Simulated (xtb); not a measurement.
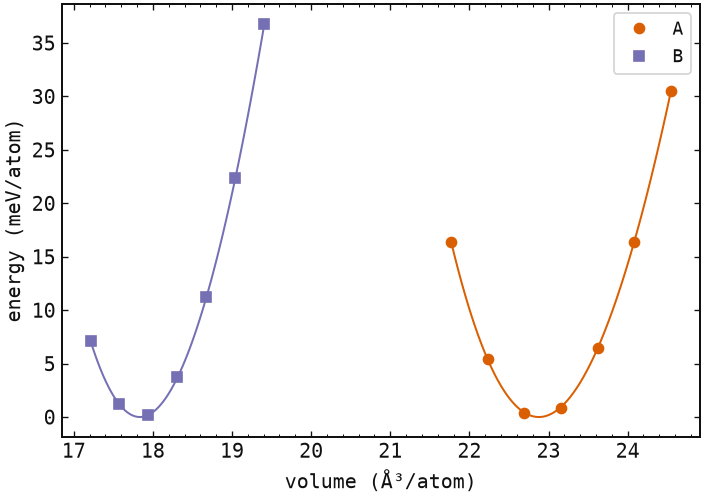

The figure compares two calculations of the energy against volume, each curve from its own zero. The first is for HfS₂, space group P-3m1 (No. 164).

The cell holds 3 atoms.

How it was computed, with xtb 6.7.1: interatomic potential or force field; energies at scaled volumes of the given cell, shape and fractions fixed, counted from the fit's minimum, third-order Birch-Murnaghan fit.

```json
{"setting": "method", "value": "GFN-FF"}
{"setting": "potentials", "value": "GFN FF"}
```

In the second, Hf is replaced by V on all its sites, which gives VS₂ in the same structure.

Which of A and B is the second calculation, and what did the change do?

Answer. B. The equilibrium volume falls from 22.88 to 17.84 Å³/atom (−22 %) and the bulk modulus rises from 90.1 to 98.3 GPa (+9.1 %).

For both, limits of the calculation: periodic GFN-FF energy per atom depends on the supercell; the atomic fractions, and in a volume scan the shape, are frozen while scaling, which makes layered, chain and framework solids too stiff.

V0 and the bulk modulus come from third-order Birch–Murnaghan fits.

Run times: of two timed runs behind this, the shorter took 0.25 s of wall time and the longer 0.44 s, on one thread of Arm Neoverse N1 or Arm Neoverse V1. Launch command: `xtb POSCAR --gfnff --grad`. The hosts were shared, so the times are rough.
